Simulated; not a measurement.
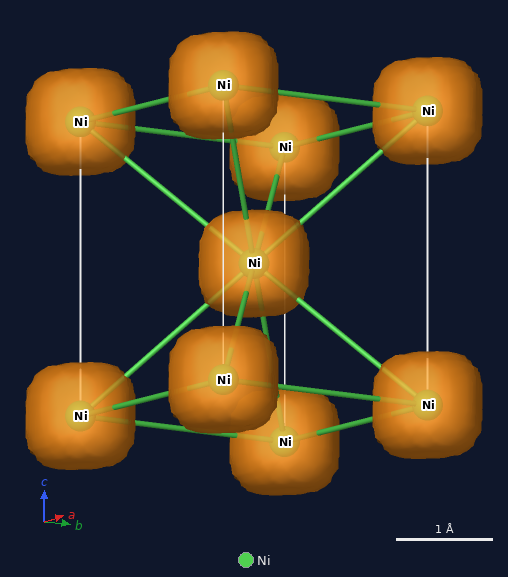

Figure 1: Ni. Isosurfaces of the spin density at +0.2 (orange) and −0.2 e/Å³ (purple), seen at an oblique angle. Sticks mark near contacts.

Space group I4/mmm; a cell that goes back to a database of computed crystals (as listed there, or changed since), not necessarily the ambient phase; spin-polarised.

Computed with DFT r2SCAN, scalar-relativistic, plane waves, PAW.

In a PAW calculation such maps are meaningful between the atoms, not at the nuclei.

```cif
data_structure
_symmetry_space_group_name_H-M 'P 1'
_symmetry_Int_Tables_number 1
_cell_length_a 2.6043
_cell_length_b 2.6043
_cell_length_c 3.1251
_cell_angle_alpha 90.000
_cell_angle_beta 90.000
_cell_angle_gamma 90.000
_cell_volume 21.19
loop_
_atom_site_label
_atom_site_type_symbol
_atom_site_fract_x
_atom_site_fract_y
_atom_site_fract_z
_atom_site_occupancy
Ni1 Ni 0.00000 0.00000 0.00000 1
Ni2 Ni 0.50000 0.50000 0.50000 1
```

Where is the spin, and how is it ordered?

The largest spin moments sit on Ni: +0.8 μB (×2) in one cell of 2 atoms: parallel main moments, as the calculation's own cell holds one site of this kind. The cell of the calculation (1 atoms) carries 0.7 μB of net spin moment. Only one sign reaches the isovalue.

Timing: the r2SCAN single point behind this needed 69 s of wall time on one thread of Intel Xeon 6975P-C (Granite Rapids), with a peak memory of 0.77 GiB. Command: `dft run input.yaml --threads 1 --pin off --max-ram 2560MiB --backend cpu --events-out ev --progress --plain --runs-dir out`. The host was shared, and the program was a development build.
